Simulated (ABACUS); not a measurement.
**Run report: Rh, band-structure run**

The run: band-structure run of Rh (Fm-3m, 1 atom in the cell). Method and program: Kohn-Sham DFT of a periodic cell, AM05, PseudoDojo NC SR 0.4 PBEsol stringent, no spin polarisation (ABACUS 3.10.1).

The structure derives from an entry of the Crystallography Open Database. It belongs to a series of runs on one base structure; here: bands on the converged density.

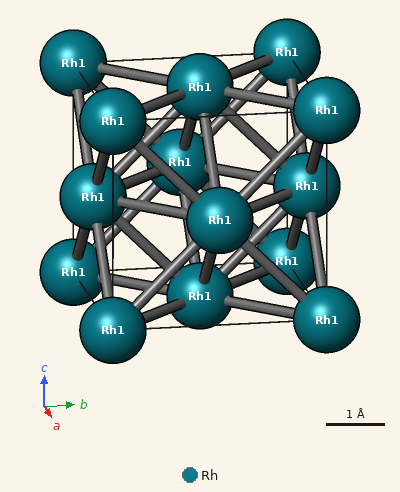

The structure (ball-and-stick view of the cell 4 times as large as that of the calculation, set on its symmetry axes, seen slightly off an axis; atoms are numbered from 1 in the order of the input). Near neighbours in the crystal (not all of them lie inside the picture): Rh has 12 Rh at 2.68 Å.

### Summary

```json
{"quantity": "outcome", "value": "converged"}
{"quantity": "space group (tolerance 0.01 Å)", "value": "Fm-3m (225)"}
{"quantity": "electrons treated", "value": "17"}
{"quantity": "Fermi energy of the self-consistent step", "value": "22.724 eV"}
{"quantity": "hardware", "value": "4 threads of Intel Xeon (Emerald Rapids), 16 GiB of memory available, shared host"}
{"quantity": "wall time", "value": "2.3 s (CPU time 8.9 s)"}
{"quantity": "peak memory", "value": "0.32 GiB"}
```

### Input file
```
INPUT_PARAMETERS
suffix              Rh
calculation         nscf
basis_type          pw
pseudo_dir          ./
symmetry            -1
dft_functional      GGA_X_AM05+GGA_C_AM05
ecutwfc             89.0
pseudo_rcut         10
nspin               1
nbands              19
ks_solver           dav
smearing_method     fd
smearing_sigma      0.00367493
scf_thr             1e-08
scf_nmax            100
mixing_type         broyden
mixing_beta         0.7
init_chg            file
pw_diag_thr         1e-07
out_band            1
kpar                4
```

### File STRU
```
ATOMIC_SPECIES
Rh 102.9055 Rh.upf

LATTICE_CONSTANT
1.8897261246

LATTICE_VECTORS
-1.8978500000 0.0000000000 1.8978500000
0.0000000000 1.8978500000 1.8978500000
-1.8978500000 1.8978500000 0.0000000000

ATOMIC_POSITIONS
Direct

Rh
0.0
1
0.0000000000 0.0000000000 0.0000000000 1 1 1
```

### File KPT
```
K_POINTS
12
Line
0.00000000 0.00000000 0.00000000 10 // G
0.50000000 0.00000000 0.50000000 10 // X
0.50000000 0.25000000 0.75000000 10 // W
0.37500000 0.37500000 0.75000000 10 // K
0.00000000 0.00000000 0.00000000 10 // G
0.50000000 0.50000000 0.50000000 10 // L
0.62500000 0.25000000 0.62500000 10 // U
0.50000000 0.25000000 0.75000000 10 // W
0.50000000 0.50000000 0.50000000 10 // L
0.37500000 0.37500000 0.75000000 1 // K
0.62500000 0.25000000 0.62500000 10 // U
0.50000000 0.00000000 0.50000000 1 // X
```

Launch command:
```bash
OMP_NUM_THREADS=1 mpirun -np 4 abacus > log
```

### Log
```
ABACUS v3.10.1

               Atomic-orbital Based Ab-initio Computation at UStc

 ------------------------------------------------------------------------------------

 READING GENERAL INFORMATION
                           global_out_dir = OUT.Rh/
                           global_in_card = INPUT
                               pseudo_dir = ./
                              orbital_dir =
                                    DSIZE = 4
                                    GSIZE = 1

 READING UNITCELL INFORMATION
                                    ntype = 1
                  lattice constant (Bohr) = 1.88973
              lattice constant (Angstrom) = 1

 READING ATOM TYPE 1
                               atom label = Rh
                      L=0, number of zeta = 1
                      L=1, number of zeta = 1
                      L=2, number of zeta = 1
             number of atom for this type = 1

                        TOTAL ATOM NUMBER = 1
DIRECT COORDINATES
    atom                   x                   y                   z     mag                  vx                  vy                  vz
taud_Rh1            0.0000000000        0.0000000000        0.0000000000  0.0000        0.0000000000        0.0000000000        0.0000000000

                          Volume (Bohr^3) = 92.2597
                             Volume (A^3) = 13.6715

 Lattice vectors: (Cartesian coordinate: in unit of a_0)
             -1.89785                  +0            +1.89785
                   +0            +1.89785            +1.89785
             -1.89785            +1.89785                  +0
 Reciprocal vectors: (Cartesian coordinate: in unit of 2 pi/a_0)
            -0.263456           -0.263456           +0.263456
            +0.263456           +0.263456           +0.263456
            -0.263456           +0.263456           -0.263456
 The esolver type has been set to : ksdft_pw

                PAO radial cut off (Bohr) = 10

 Read in pseudopotential file is Rh.upf
                     pseudopotential type = NC
          exchange-correlation functional = PBESOL
                 nonlocal core correction = 1
                        valence electrons = 17
                                     lmax = 2
                           number of zeta = 4
                     number of projectors = 6
                           L of projector = 0
                           L of projector = 0
                           L of projector = 1
                           L of projector = 1
                           L of projector = 2
                           L of projector = 2
 XC functional updated to : GGA_X_AM05+GGA_C_AM05
          exchange-correlation functional = GGA_X_AM05+GGA_C_AM05
     initial pseudo atomic orbital number = 10

 SETUP THE ELECTRONS NUMBER
            electron number of element Rh = 17
      total electron number of element Rh = 17
            AUTOSET number of electrons:  = 17
                           occupied bands = 9
                                   NBANDS = 19
                                   NLOCAL = 9

%%%%%%%%%%%%%%%%%%%%%%%%%%%%%%%%%%%%%%%%%%%%%%%%%%%%%%%%%%%%%%%%%%%%%%%%%%%%%%%%%%%%%%%%%%%%%%%%%%%%%%%%%%
 Warning: the number of valence electrons in pseudopotential > 9 for Rh: [Kr] 4d8 5s1
 Pseudopotentials with additional electrons can yield (more) accurate outcomes, but may be less efficient.
 If you're confident that your chosen pseudopotential is appropriate, you can safely ignore this warning.
%%%%%%%%%%%%%%%%%%%%%%%%%%%%%%%%%%%%%%%%%%%%%%%%%%%%%%%%%%%%%%%%%%%%%%%%%%%%%%%%%%%%%%%%%%%%%%%%%%%%%%%%%%

 SETUP THE PLANE WAVE BASIS
 energy cutoff for charge/potential (unit:Ry) = 356
            fft grid for charge/potential = [ 32, 32, 32 ]
                        fft grid division = [ 1, 1, 1 ]
        big fft grid for charge/potential = [ 32, 32, 32 ]
                                     nbxx = 32768
                                     nrxx = 32768

 SETUP PLANE WAVES FOR CHARGE/POTENTIAL
                    number of plane waves = 10417
                         number of sticks = 637

 PARALLEL PW FOR CHARGE/POTENTIAL
     PROC   COLUMNS(POT)             PW
        1            637          10417
 --------------- sum -------------------
        1            637          10417
                            number of |g| = 156
                                  max |g| = 31.9282
                                  min |g| = 0

----------- Double Check Mixing Parameters Begin ------------
mixing_type: broyden
mixing_beta: 0.7
mixing_gg0: 1
mixing_gg0_min: 0.1
mixing_ndim: 8
----------- Double Check Mixing Parameters End ------------

 SETUP K-POINTS
                                    nspin = 1
                                   nkstot = 102
K-POINTS DIRECT COORDINATES
 KPOINTS    DIRECT_X    DIRECT_Y    DIRECT_Z  WEIGHT
       1  0.00000000  0.00000000  0.00000000  1.0000
       2  0.05000000  0.00000000  0.05000000  1.0000
       3  0.10000000  0.00000000  0.10000000  1.0000
       4  0.15000000  0.00000000  0.15000000  1.0000
       5  0.20000000  0.00000000  0.20000000  1.0000
       6  0.25000000  0.00000000  0.25000000  1.0000
       7  0.30000000  0.00000000  0.30000000  1.0000
       8  0.35000000  0.00000000  0.35000000  1.0000
       9  0.40000000  0.00000000  0.40000000  1.0000
      10  0.45000000  0.00000000  0.45000000  1.0000
      11  0.50000000  0.00000000  0.50000000  1.0000
      12  0.50000000  0.02500000  0.52500000  1.0000
      13  0.50000000  0.05000000  0.55000000  1.0000
      14  0.50000000  0.07500000  0.57500000  1.0000
      15  0.50000000  0.10000000  0.60000000  1.0000
      16  0.50000000  0.12500000  0.62500000  1.0000
      17  0.50000000  0.15000000  0.65000000  1.0000
      18  0.50000000  0.17500000  0.67500000  1.0000
      19  0.50000000  0.20000000  0.70000000  1.0000
      20  0.50000000  0.22500000  0.72500000  1.0000
      21  0.50000000  0.25000000  0.75000000  1.0000
      22  0.48750000  0.26250000  0.75000000  1.0000
      23  0.47500000  0.27500000  0.75000000  1.0000
      24  0.46250000  0.28750000  0.75000000  1.0000
      25  0.45000000  0.30000000  0.75000000  1.0000
      26  0.43750000  0.31250000  0.75000000  1.0000
      27  0.42500000  0.32500000  0.75000000  1.0000
      28  0.41250000  0.33750000  0.75000000  1.0000
      29  0.40000000  0.35000000  0.75000000  1.0000
      30  0.38750000  0.36250000  0.75000000  1.0000
[... 72 further k points ...]

           k-point number in this process = 26
       minimum distributed K point number = 25

[... K-POINTS CARTESIAN COORDINATES: 26 rows ...]

[... K-POINTS DIRECT COORDINATES: 26 rows ...]

 SETUP PLANE WAVES FOR WAVE FUNCTIONS
     energy cutoff for wavefunc (unit:Ry) = 89
              fft grid for wave functions = [ 32, 32, 32 ]
                    number of plane waves = 1807
                         number of sticks = 199

 PARALLEL PW FOR WAVE FUNCTIONS
     PROC   COLUMNS(POT)             PW
        1            199           1807
 --------------- sum -------------------
        1            199           1807

 SETUP NONLOCAL PSEUDOPOTENTIALS IN PLANE WAVE BASIS
 Rh non-local projectors:
 projector 1 L=0
 projector 2 L=0
 projector 3 L=1
 projector 4 L=1
 projector 5 L=2
 projector 6 L=2
      TOTAL NUMBER OF NONLOCAL PROJECTORS = 18

 Init Non-Local PseudoPotential table :
 Init Non-Local-Pseudopotential done.

                                     npwx = 1316

 Make real space PAO into reciprocal space.
       max mesh points in Pseudopotential = 1001
     dq(describe PAO in reciprocal space) = 0.01
                                    max q = 1136

 number of pseudo atomic orbitals for Rh is 4
WARNING: norm of atomic wavefunction # 3 of atomic type Rh is 0.999998, renormalized
WARNING: norm of atomic wavefunction # 4 of atomic type Rh is 0.999732, renormalized

 -------------------------------------------
 NONSELF-CONSISTENT
 -------------------------------------------
                                 init_chg = file
 try to read charge from file
 Read in the charge density: OUT.Rh//Rh-CHARGE-DENSITY.restart

 PW ALGORITHM --------------- ION=   1  ELEC=   1--------------------------------
 k(1/102) Iter steps (avg)=14 threshold=1e-07
 k(2/102) Iter steps (avg)=16 threshold=1e-07
 k(3/102) Iter steps (avg)=12 threshold=1e-07
 k(4/102) Iter steps (avg)=12 threshold=1e-07
 k(5/102) Iter steps (avg)=10 threshold=1e-07
 k(6/102) Iter steps (avg)=12 threshold=1e-07
 k(7/102) Iter steps (avg)=14 threshold=1e-07
 k(8/102) Iter steps (avg)=14 threshold=1e-07
 k(9/102) Iter steps (avg)=18 threshold=1e-07
 k(10/102) Iter steps (avg)=16 threshold=1e-07
 k(11/102) Iter steps (avg)=18 threshold=1e-07
 k(12/102) Iter steps (avg)=18 threshold=1e-07
 k(13/102) Iter steps (avg)=19 threshold=1e-07
 k(14/102) Iter steps (avg)=20 threshold=1e-07
 k(15/102) Iter steps (avg)=20 threshold=1e-07
 k(16/102) Iter steps (avg)=18 threshold=1e-07
 k(17/102) Iter steps (avg)=21 threshold=1e-07
 k(18/102) Iter steps (avg)=18 threshold=1e-07
 k(19/102) Iter steps (avg)=20 threshold=1e-07
 k(20/102) Iter steps (avg)=18 threshold=1e-07
 k(21/102) Iter steps (avg)=19 threshold=1e-07
 k(22/102) Iter steps (avg)=18 threshold=1e-07
 k(23/102) Iter steps (avg)=17 threshold=1e-07
 k(24/102) Iter steps (avg)=17 threshold=1e-07
 k(25/102) Iter steps (avg)=18 threshold=1e-07
 k(26/102) Iter steps (avg)=17 threshold=1e-07
[... levels at 26 k points of this process ...]

 Density error is 0.00000000000
                          Error Threshold = 1.00000000000e-07
----------------------------------------------------------
     Energy           Rydberg                 eV
----------------------------------------------------------
 E_KohnSham     -234.2416016483      -3187.0204910630
 E_KS(sigma->0) -234.2406752947      -3187.0078873764
 E_Harris       -234.2416016483      -3187.0204910630
 E_band         -5.8794092925        -79.9934672526
 E_one_elec     -49.5152253527       -673.6892025503
 E_Hartree      37.4625445111        509.7040669297
 E_xc           -37.4587946155       -509.6530469827
 E_Ewald        -184.7282734841      -2513.3571010863
 E_entropy(-TS) -0.0018527071        -0.0252073733
 E_descf        0.0000000000         0.0000000000
 E_exx          0.0000000000         0.0000000000
 E_Fermi        1.6992409886         23.1193597201
----------------------------------------------------------

 charge density convergence is achieved
 final etot is -3187.0204911 eV
 EFERMI = 23.119359720 eV

 STATE ENERGY(eV) AND OCCUPATIONS    NSPIN == 1
 1/26 kpoint (Cartesian) = 0.0000 0.0000 0.0000 (1291 pws)
       1       -56.1655      0.0196078
       2       -23.6457      0.0196078
       3       -23.6457      0.0196078
       4       -23.6457      0.0196078
       5        14.5738      0.0196078
       6        19.5586      0.0196078
       7        19.5586      0.0196078
       8        19.5586      0.0196078
       9        21.7003      0.0196078
      10        21.7003      0.0196078
      11        38.7331        0.00000
      12        44.2066        0.00000
      13        44.2066        0.00000
      14        44.2066        0.00000
      15        49.7231        0.00000
      16        54.8450        0.00000
      17        54.8450        0.00000
      18        54.8450        0.00000
      19        61.1756        0.00000

 2/26 kpoint (Cartesian) = -0.026346 0.0000 0.0000 (1307 pws)
       1       -56.1618      0.0196078
       2       -23.6642      0.0196078
       3       -23.6525      0.0196078
       4       -23.6525      0.0196078
       5        14.7093      0.0196078
       6        19.4669      0.0196078
       7        19.6284      0.0196078
       8        19.6284      0.0196078
       9        21.6027      0.0196078
      10        21.7345      0.0196078
      11        38.9309        0.00000
      12        43.7306        0.00000
      13        44.2262        0.00000
      14        44.2262        0.00000
      15        50.6216        0.00000
      16        54.0962        0.00000
      17        54.0962        0.00000
      18        54.9332        0.00000
      19        59.6315        0.00000

 3/26 kpoint (Cartesian) = -0.052691 0.0000 0.0000 (1299 pws)
       1       -56.1509      0.0196078
       2       -23.7176      0.0196078
       3       -23.6724      0.0196078
       4       -23.6724      0.0196078
       5        15.1023      0.0196078
       6        19.2092      0.0196078
       7        19.8360      0.0196078
       8        19.8360      0.0196078
       9        21.3330      0.0196078
      10        21.8349      0.0196078
      11        39.4978        0.00000
      12        42.8528        0.00000
      13        44.2012        0.00000
      14        44.2012        0.00000
      15        52.6757        0.00000
      16        52.6757        0.00000
      17        52.7301        0.00000
      18        55.2033        0.00000
      19        56.8817        0.00000

 4/26 kpoint (Cartesian) = -0.079037 0.0000 0.0000 (1307 pws)
       1       -56.1338      0.0196078
       2       -23.7996      0.0196078
       3       -23.7032      0.0196078
       4       -23.7032      0.0196078
       5        15.7047      0.0196078
       6        18.8301      0.0196078
       7        20.1756      0.0196078
       8        20.1756      0.0196078
       9        20.9673      0.0196078
      10        21.9941      0.0196078
      11        40.3619        0.00000
      12        42.0880        0.00000
      13        43.8711        0.00000
      14        43.8711        0.00000
      15        51.5880        0.00000
      16        51.5880        0.00000
      17        53.8590        0.00000
      18        55.5091        0.00000
      19        55.6713        0.00000

 5/26 kpoint (Cartesian) = -0.10538 0.0000 0.0000 (1307 pws)
       1       -56.1123      0.0196078
       2       -23.9013      0.0196078
       3       -23.7419      0.0196078
       4       -23.7419      0.0196078
       5        16.3977      0.0196078
       6        18.3854      0.0196078
       7        20.6362      0.0196078
       8        20.6362      0.0196078
       9        20.6645      0.0196078
      10        22.1999      0.0196078
      11        41.4205        0.00000
      12        41.5275        0.00000
      13        42.9594        0.00000
      14        42.9594        0.00000
      15        51.0141        0.00000
      16        51.3844        0.00000
      17        51.3844        0.00000
      18        56.3640        0.00000
      19        58.4566        0.00000

 6/26 kpoint (Cartesian) = -0.13173 0.0000 0.0000 (1299 pws)
       1       -56.0885      0.0196078
       2       -24.0117      0.0196078
       3       -23.7846      0.0196078
       4       -23.7846      0.0196078
       5        16.9271      0.0196078
       6        17.9284      0.0196078
       7        20.7198      0.0196078
       8        21.1990      0.0196078
       9        21.1990      0.0196078
      10        22.4353      0.0196078
      11        41.0361        0.00000
      12        41.5463        0.00000
      13        41.5463        0.00000
      14        42.5552        0.00000
      15        48.4440        0.00000
      16        52.1003        0.00000
      17        52.1003        0.00000
      18        57.3155        0.00000
      19        58.1185        0.00000

[... levels at 20 further k points ...]

 --------------------------------------------
 !FINAL_ETOT_IS -3187.020491063018 eV
 --------------------------------------------

 Output bands in file: OUT.Rh/BANDS_1.dat
```
